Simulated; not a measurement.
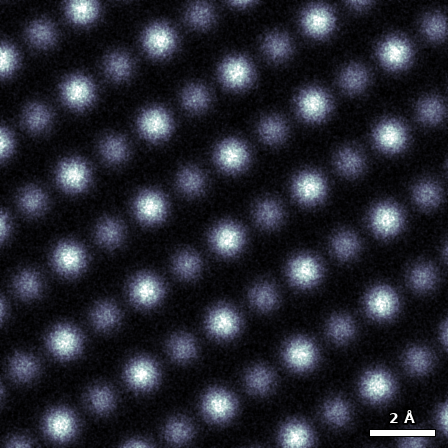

An image along [110] of one of the structures below (computed or model cells, partly hypothetical, each in its standard cell). Simulation: incoherent imaging, intensity Z^1.8 per atom, probe width 0.75 Å, thin sample. The probe carries 15 % of its weight in a tail 2.5 times as wide. Shot noise was added.

A. CuO
Space group C2/c (No. 15). a = 4.683 Å, b = 3.421 Å, c = 5.129 Å, α = 90.00°, β = 99.57°, γ = 90.00°
```
atom  site  symmetry       x       y       z
  Cu    4c        -1  0.7500  0.7500  0.0000
   O    4e         2  0.5000  0.9179  0.2500
```

B. Ni
Space group Fm-3m (No. 225). a = 3.547 Å, b = 3.547 Å, c = 3.547 Å, α = 90.00°, β = 90.00°, γ = 90.00°
```json
{"atom": "Ni", "site": "4a", "symmetry": "m-3m", "x": "0.0000", "y": "0.0000", "z": "0.0000"}
```

C. TiO2
Space group P4_2/mnm (No. 136). a = 4.594 Å, b = 4.594 Å, c = 2.959 Å, α = 90.00°, β = 90.00°, γ = 90.00°
| atom | site | symmetry | x | y | z |
| --- | --- | --- | --- | --- | --- |
| Ti | 2a | m.mm | 0.0000 | 0.0000 | 0.0000 |
| O | 4f | m.2m | 0.3060 | 0.3060 | 0.0000 |

D. MgO
Space group Fm-3m (No. 225). a = 4.257 Å, b = 4.257 Å, c = 4.257 Å, α = 90.00°, β = 90.00°, γ = 90.00°
| atom | site | symmetry | x | y | z |
| --- | --- | --- | --- | --- | --- |
| Mg | 4a | m-3m | 0.0000 | 0.0000 | 0.0000 |
| O | 4b | m-3m | 0.5000 | 0.0000 | 0.0000 |

### Which structure was imaged?

D, MgO. Along [110] the projected cells are A 2.76 × 5.08 Å, 96°; B 2.17 × 2.17 Å, 109°; C 2.96 × 3.25 Å, 90°; D 2.61 × 2.61 Å, 109°. The image repeats as D does, and its brightest columns are Mg.

Structure D: a calculation's starting geometry.

Cost: 4 timed runs behind this (inputs of 2 to 6 atoms) took 0.48 to 25 s of wall time each, on 2 to 4 threads of various AMD EPYC, Arm Neoverse and Intel Xeon processors. Launch command of the longest: `dft run input.yaml --threads 4 --pin off --max-ram 9216MiB --backend cpu --events-out ev --progress --plain --runs-dir out`. The hosts were shared, and the program was a development build.
